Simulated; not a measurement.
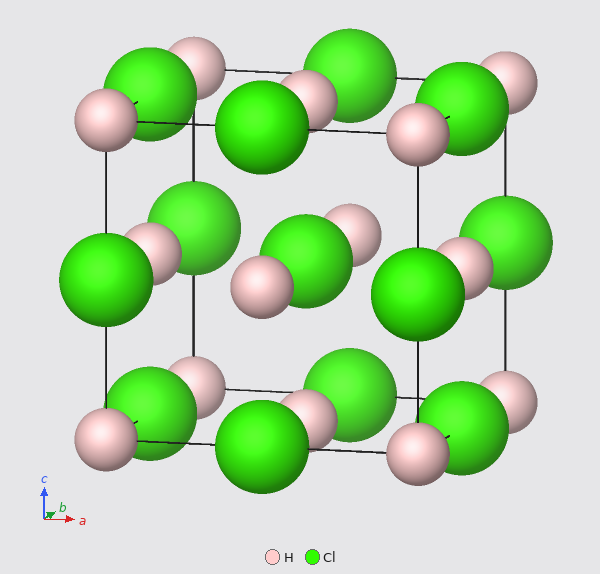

An orthographic spheres-only view of the structure, slightly off an axis. Thin lines show the conventional unit cell, with boundary atoms drawn in all their periodic places.

Cell: a = 4.509 Å, b = 4.509 Å, c = 4.509 Å, α = 90.00°, β = 90.00°, γ = 90.00°.

> Determine the stoichiometry.

HCl. The cell holds 4 H, 4 Cl, counting shared atoms by their share.

> What are the crystal system and the lattice centring?

Face-centred cubic.

> Name the space group.

Fm-3m (No. 225), with H on 4a and Cl on 4b.

> Which known structure type is this?

Rock salt (NaCl type).

The cell started as a structure based on an entry of the Crystallography Open Database. The cell was then strained or its atoms displaced on purpose. It was the input of a calculation with the program.

Cost: the PBE+D3(BJ) single point behind this (2 atoms in its input) took 0.8 s (wall time) on 2 threads (processor not recorded). The program was a development build.
